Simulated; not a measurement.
Run report: WS$_{2}$, geometry relaxation (part 2 of 2)

Continued. System: WS$_{2}$ (slab, 9 atoms in the cell). Method: DFT PBEsol, scalar-relativistic, plane waves, PAW, no spin polarisation; cutoff 420 eV, 9×4×1 k-mesh, Gaussian smearing of 0.05 eV. The structure derives from an entry of the Crystallography Open Database. The input holds or restrains some coordinates. It belongs to a series of runs on one base structure; here: clean slab, lower half held.

Geometry of the input (Å; fractional positions):
```
3.1476  0.0000  0.0000
-1.5738  6.4349  0.0000
0.0000  0.0000  23.5180
S  0.1415  0.2829  0.3614
S  0.9004  0.8009  0.3802
W  0.5309  0.0618  0.4091
S  0.6714  0.3427  0.4762
S  0.4303  0.8607  0.4950
W  0.0608  0.1216  0.5238
S  0.2013  0.4025  0.5909
S  0.9602  0.9205  0.6097
W  0.5907  0.1814  0.6386
```

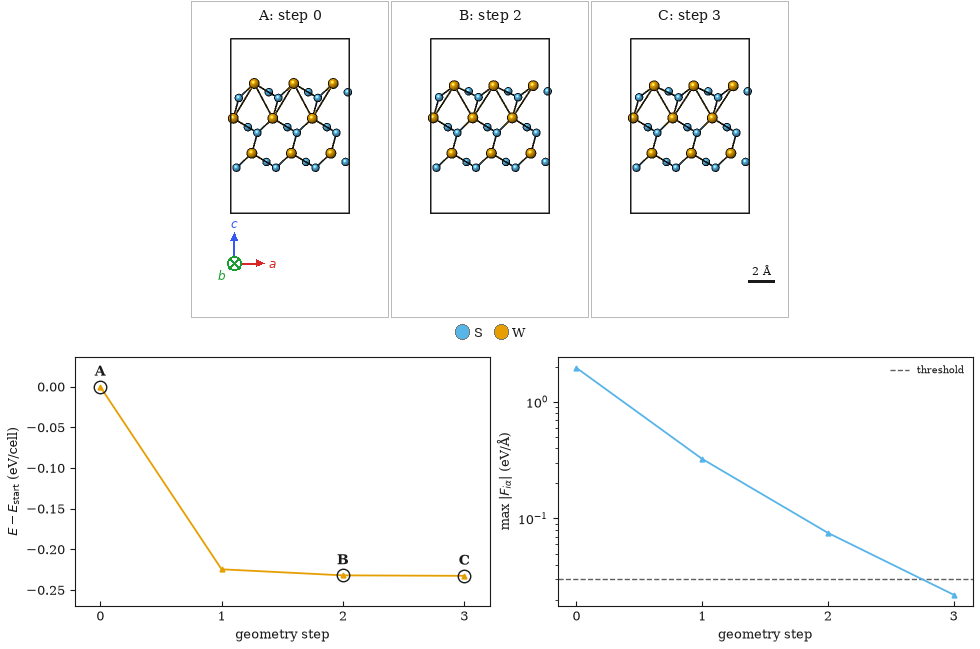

Frames of the restrained relaxation (ball-and-stick view of the 3 × 1 repeat of the cell, with the vacuum cut short, along the b axis) above the curves, on which the letters mark them (the first geometry is step 0 here and step 1 in the log).

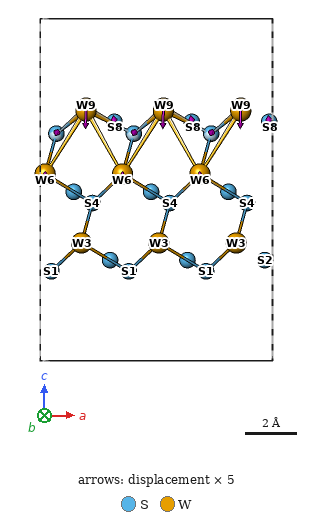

Start (faint) and end (solid) with the displacements as pink arrows, magnified 5 times (ball-and-stick view of the 3 × 1 repeat of the cell, with the vacuum cut short, along the b axis). W9 moves most: 0.18 Å. Largest moves by element: W 0.18 Å, S 0.08 Å. The cell stays as it was. Distances before and after: W6–W9 3.148 → 2.965 Å, W6–S7 2.399 → 2.461 Å, S7–W9 2.399 → 2.360 Å, S4–W6 2.399 → 2.411 Å. Among the angles that change: S7–W9–S8 135.5° → 147.1°, W6–W9–S7 90.0° → 96.6°, W6–S8–W9 82.0° → 75.9°. Over 3 geometry steps the energy falls by 0.232 eV per cell of the calculation. The largest force component left free by the constraints goes from 2 to 0.022 eV/Å. (Atoms are counted from 1 in the order of the input.)

```
WARN: The output density's exchange-correlation potential varies sharply where the density is thin. Do not read a vacuum level from v_tot or v_xc, or from such a field of the output density. On a cell that repeats whose density bears no net charge and no dipole along the vacuum's axis use v_es (v_loc + v_h of the components); under efield.dipole_correction with no amplitude use v_es + v_field, which holds any external_charges[].barrier, or the levels of the report's work_function block, which leave it out; under a non-zero efield.amplitude the vacuum is tilted and has no level; on a cell that repeats and bears such a dipole with no correction it is tilted too, and efield.dipole_correction with no amplitude gives each side of its ramp a level where efield: is served; in a cell that repeats whose density bears a net charge (total_charge, or a fill off its count) it is curved and has none; of a slab under crystal.periodic whose density bears no net charge use v_es, which has a level on each side, short of where the two are joined; of another it falls or rises all the way out and has none; of a slab beside external_charges read slab_vacuum_level instead, which it has where they leave it neutral. The grid or the basis barely resolves most such structure, and the values can differ between equally converged runs; as a rule a tighter scf.convergence.dr2_threshold does not remove it. Where the density itself ripples (under the LDA too) a higher basis.ecutwfc lessens it. The files hold the spikes' plane waves up to the density's cutoff. Files: v_tot_of_output_density and the like, and their columns of v_z.tsv (output.write_potential); v_xc_of_output_density and the like, and their columns of v_comp_z.tsv (output.write_potential_components). Measured: with its Gaussian average of σ = 0.25 Å subtracted twice, the exchange-correlation potential is over 0.1 eV at 10 of the grid points where the equally averaged density (valence and model cores) is under 1e-3 e/Å³, and 0.106 eV at the most among them, at an averaged density of 7.1e-4 e/Å³. The input density's (outcome.potential() and, of a run that writes arrays, v_tot and v_xc) is over 0.1 eV, so measured, at 17 points of its own thin density, 0.113 eV at the most. See output.write_potential in the manual, Limitations
SCF converged after 8 iterations
Free energy (F): -36082.044017 eV
Harris-Foulkes:  -36082.044017 eV  (|F-HF|=1.65e-8)
Internal energy: -36082.036503 eV  (E = F + TS)
E sigma→0 (E₀):  -36082.040260 eV
Entropy (-TS):   -0.007514 eV (-0.835 meV/atom)
Fermi energy:    0.270947 eV
Dipole field:    D = 0.082287 V/Å  (p = 0.216617 e·Å, saw-weighted, corrected)
Work function:   Φ+ = 4.3553 eV   Φ− = 6.2905 eV
Levels:          The Fermi level and band energies are counted from a zero that moves with the ramp; work functions are not
--- Per-component energies (eV) ---
  E_band       = -1415.301602
  E_kinetic    = 1988.837495
  E_local      = -52806.891941  (includes V_loc(G=0)·N_el)
  E_nonlocal   = 183.077794
  E_hartree    = 25433.723908
  E_xc         = -1368.501782
  E_vxc        = -1234.870659  (∫ρ·V_xc dr)
  E_paw        = -28813.501981  (= ΣΔE_a)
  E_vpaw       = -412.114943  (= ΣTr[D̂ρ^β])
  E_aug_tail   = -0.000189  (compensation charges beyond the density's cutoff)
  E_efield     = 0.008912  (sawtooth field / dipole correction)
  E_vefield    = -0.793163  (∫n·V_field dr)
  E_ewald      = 19300.174208
  E_core_change = 1.037072  (= ΣΔE_core)
  E_smearing   = -0.007514  (= −TS)
  E_closure    = 0.000000  (closes the sum)
  Σ components = -36082.044017   (vs F -36082.044017, Δ=0.00e0)
--- Forces (eV/Å), atoms counted from 1 ---
  atom   1  S      0.00087973    -0.70773790     0.15859938
  atom   2  S     -0.00377566     0.65399724    -0.10224677
  atom   3  W      0.00239860    -0.01709556    -0.34397576
  atom   4  S      0.00008631    -0.19657341     0.13910341
  atom   5  S      0.00009444     0.26403879     0.12464780
  atom   6  W      0.00020026     0.00214238     0.01555503
  atom   7  S     -0.00025269    -0.01608367     0.01082569
  atom   8  S     -0.00020107     0.01874008     0.01951871
  atom   9  W      0.00057036    -0.00137423    -0.02214490
  max |Σ_I F_I| component: 1.17e-4 eV/Å
--- Band table (eV; the first three rows and the last of 19) ---
  k-point 0: bands = ["-74.2364", "-74.1144", "-73.8681", "-38.6353", "-38.6081", "-38.3917", "-38.3558", "-38.3510", "-38.2527", "-38.2011", "-38.1058", "-37.8923", "-14.8201", "-13.8379", "-13.2541", "-12.7676", "-12.3738", "-11.3371", "-6.8576", "-6.1893", "-5.5092", "-4.9514", "-4.8745", "-3.8400", "-3.7421", "-3.5376", "-2.7988", "-2.7187", "-2.7045", "-1.9032", "-1.7993", "-1.7320", "-1.6611", "-1.2959", "-0.9667", "-0.7571", "-0.5973", "-0.4785", "0.0019", "0.1998", "0.5577", "1.6952", "2.3203", "2.4354", "2.9047", "3.0581", "3.3238", "3.4090"]
  k-point 1: bands = ["-74.2364", "-74.1144", "-73.8681", "-38.6353", "-38.6081", "-38.3917", "-38.3559", "-38.3510", "-38.2527", "-38.2011", "-38.1059", "-37.8923", "-14.7475", "-13.7813", "-13.3835", "-12.8448", "-12.3245", "-11.4299", "-6.5492", "-6.0870", "-5.3428", "-5.0349", "-4.7081", "-3.8211", "-3.7336", "-3.7192", "-2.7533", "-2.7275", "-2.6873", "-2.4973", "-2.2019", "-1.7703", "-1.6477", "-1.2777", "-1.2064", "-0.6038", "-0.5169", "-0.2605", "0.0857", "0.1660", "0.4550", "1.6303", "2.4469", "2.6295", "2.8634", "2.9327", "3.2696", "3.5063"]
  k-point 2: bands = ["-74.2364", "-74.1144", "-73.8681", "-38.6353", "-38.6081", "-38.3917", "-38.3559", "-38.3510", "-38.2527", "-38.2011", "-38.1059", "-37.8923", "-14.6608", "-13.7178", "-13.5200", "-12.9348", "-12.2623", "-11.5324", "-6.2096", "-5.9220", "-5.2045", "-5.0158", "-4.5710", "-4.1110", "-3.7120", "-3.6952", "-3.0176", "-2.7355", "-2.7169", "-2.6710", "-2.4235", "-1.8091", "-1.6420", "-1.6344", "-1.1738", "-0.5552", "-0.4282", "-0.1019", "0.0638", "0.2548", "0.3301", "1.5711", "2.6111", "2.7372", "2.8280", "2.8308", "3.2199", "3.5467"]
  k-point 18: bands = ["-74.2256", "-74.1057", "-73.8589", "-38.6948", "-38.6030", "-38.5665", "-38.4072", "-38.3662", "-38.3246", "-38.2053", "-38.1292", "-38.0744", "-13.1179", "-13.0837", "-12.7355", "-12.4391", "-11.2471", "-11.1312", "-6.6054", "-6.2487", "-5.5938", "-5.0437", "-4.9872", "-4.9529", "-4.4690", "-4.1697", "-3.8640", "-3.5482", "-3.4552", "-3.0306", "-2.6713", "-2.4544", "-2.3590", "-1.9889", "-1.6003", "-1.2262", "-0.2562", "0.3009", "0.3527", "0.4735", "0.9330", "1.7092", "2.4488", "2.9429", "3.0515", "3.3944", "3.5981", "4.1314"]
--- Relaxed structure (4 steps of the walk, 4 accepted, 0 SCFs on fresh bases) ---
  F+E_penalty+E_count = -36082.04401669 eV   max|allowed force component| = 2.214e-2 eV/Å
  atoms:
    - { symbol: S, position: [0.14145358985, 0.2829071797, 0.361425727] }
    - { symbol: S, position: [0.9004252595, 0.800850519, 0.3802388718] }
    - { symbol: W, position: [0.5308948236, 0.0617896472, 0.40908207690000004] }
    - { symbol: S, position: [0.67136122635, 0.3427224527, 0.4761718251] }
    - { symbol: S, position: [0.4303328960000001, 0.8606657920000002, 0.4949849698] }
    - { symbol: W, position: [0.06106480996566833, 0.12223077025520893, 0.5250648531711226] }
    - { symbol: S, position: [0.20667579401090572, 0.4135705097268865, 0.5928352415552456] }
    - { symbol: S, position: [0.9564383811024392, 0.9131055175429156, 0.6126165556985113] }
    - { symbol: W, position: [0.5890163077248188, 0.17823177149812405, 0.6308122807316361] }
```

Trajectory as extended XYZ (Å, eV, eV/Å), 4 frames, from step=1 to step=4
```
9
Lattice="3.1476 0.0000 0.0000 -1.5738 6.4349 0.0000 0.0000 0.0000 23.5180" Properties=species:S:1:pos:R:3:forces:R:3 step=1 energy=-36081.81152
S     0.0000    1.8205    8.5000   -0.0028  -0.6880   0.1517
S     1.5738    5.1534    8.9424   -0.0014   0.6794  -0.1362
W     1.5738    0.3976    9.6208    0.0043  -0.0315  -0.1301
S     1.5738    2.2054   11.1986   -0.0002  -0.0466  -0.0066
S     0.0000    5.5383   11.6410    0.0050   0.0854   0.0261
W     0.0000    0.7825   12.3194   -0.0050  -0.0487  -0.0972
S     0.0000    2.5903   13.8972    0.0007  -0.0938   1.1265
S     1.5738    5.9232   14.3396   -0.0002   0.4076   1.0269
W     1.5738    1.1674   15.0180   -0.0004  -0.2635  -1.9615
9
Lattice="3.1476 0.0000 0.0000 -1.5738 6.4349 0.0000 0.0000 0.0000 23.5180" Properties=species:S:1:pos:R:3:forces:R:3 step=2 energy=-36082.03598
S     0.0000    1.8205    8.5000    0.0006  -0.7033   0.1558
S     1.5738    5.1534    8.9424   -0.0037   0.6521  -0.1064
W     1.5738    0.3976    9.6208    0.0027  -0.0171  -0.3310
S     1.5738    2.2054   11.1986   -0.0004  -0.1997   0.1102
S     0.0000    5.5383   11.6410   -0.0003   0.2430   0.0835
W    -0.0002    0.7858   12.3486    0.0023  -0.0179  -0.2726
S     0.0000    2.6389   13.9300   -0.0012   0.3243   0.0212
S     1.5737    5.8870   14.3836   -0.0005  -0.3097   0.1386
W     1.5738    1.1412   14.8252    0.0005   0.0289   0.2010
9
Lattice="3.1476 0.0000 0.0000 -1.5738 6.4349 0.0000 0.0000 0.0000 23.5180" Properties=species:S:1:pos:R:3:forces:R:3 step=3 energy=-36082.04344
S     0.0000    1.8205    8.5000    0.0008  -0.7070   0.1626
S     1.5738    5.1534    8.9424   -0.0038   0.6552  -0.0986
W     1.5738    0.3976    9.6208    0.0024  -0.0139  -0.3200
S     1.5738    2.2054   11.1986   -0.0001  -0.2256   0.1989
S     0.0000    5.5383   11.6410    0.0001   0.3037   0.1674
W    -0.0002    0.7874   12.3557    0.0004  -0.0075  -0.0752
S    -0.0003    2.6567   13.9535   -0.0006   0.0236  -0.0088
S     1.5734    5.8794   14.4138   -0.0003  -0.0234   0.0172
W     1.5734    1.1465   14.8495    0.0010  -0.0050  -0.0436
9
Lattice="3.1476 0.0000 0.0000 -1.5738 6.4349 0.0000 0.0000 0.0000 23.5180" Properties=species:S:1:pos:R:3:forces:R:3 step=4 energy=-36082.04402
S     0.0000    1.8205    8.5000    0.0009  -0.7077   0.1586
S     1.5738    5.1534    8.9424   -0.0038   0.6540  -0.1022
W     1.5738    0.3976    9.6208    0.0024  -0.0171  -0.3440
S     1.5738    2.2054   11.1986    0.0001  -0.1966   0.1391
S     0.0000    5.5383   11.6410    0.0001   0.2640   0.1246
W    -0.0002    0.7865   12.3485    0.0002   0.0021   0.0156
S    -0.0003    2.6613   13.9423   -0.0003  -0.0161   0.0108
S     1.5734    5.8758   14.4075   -0.0002   0.0187   0.0195
W     1.5735    1.1469   14.8354    0.0006  -0.0014  -0.0221
```

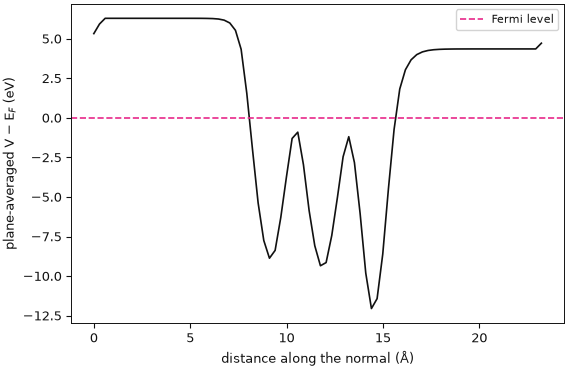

Plane average of the electrostatic potential energy of an electron across the cell, from the Fermi level. The vacuum level lies 4.36 eV above the Fermi level on the upper side and 6.29 eV on the lower.

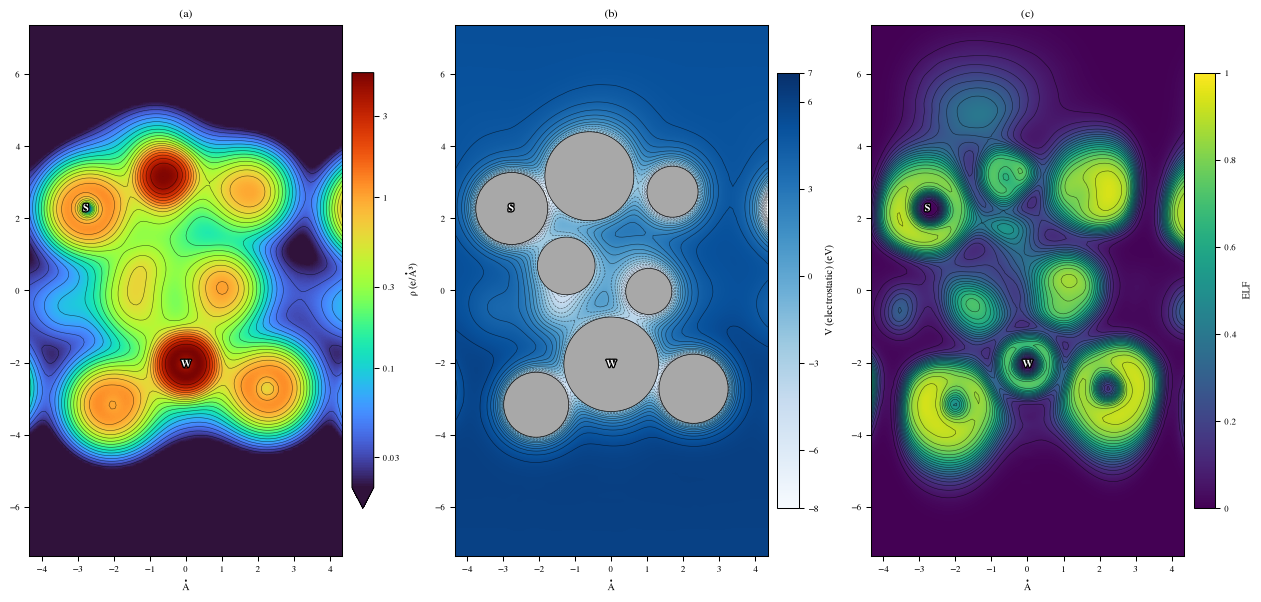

(a) valence electron density; (b) electrostatic potential (local pseudopotential plus Hartree) felt by an electron; (c) ELF on the (110) plane of the calculation cell, a cut from vacuum to vacuum. Grey discs, where drawn, cover atomic cores. The section cuts through W and S sites. The density dies away to nearly zero in the vacuum. The strong features right at W lie inside the PAW spheres (semicore, d or f shells) and say nothing about bonding. The fields are those of the smooth PAW valence density.

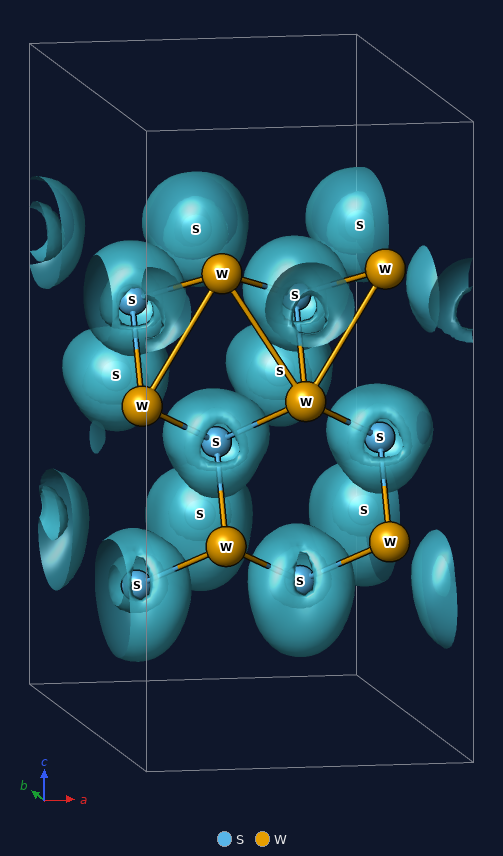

Isosurface of the electron localisation function at 0.75 (cyan), seen slightly off an axis. Only the valence region is drawn (cores and ρ < 0.01 e/Å³ removed). Sticks mark near contacts. Values along some short contacts: W–S (2.36 Å): the ELF is about 0.45 at the midpoint. W–W (2.97 Å): the ELF is about 0.40 at the midpoint; no shared electron pair.

Key numbers

- outcome: converged under the restraints of the input
- electrons treated: 78
- free energy: −36082.0440 eV
- work function, top face: 4.36 eV
- work function, bottom face: 6.29 eV
- Fermi energy: 0.271 eV
- gap on the k-point mesh: none (metallic)
- final volume: 476.35 Å³
- work function (upper face): 4.36 eV
- largest force (length of the vector) at the end, held atoms and coordinates included: 0.725 eV/Å
- wall time: 2 min (CPU time 3.9 min)
- peak memory: 0.8 GiB

Notes

Warnings of the run: the k-point mesh lowers the symmetry that the run can use; the exchange-correlation potential is rough where the density is thin. Spin–orbit coupling is left out, which matters for W.

Hardware used: 2 threads of Arm Neoverse V2. The host was shared with other jobs. The program was a development build.
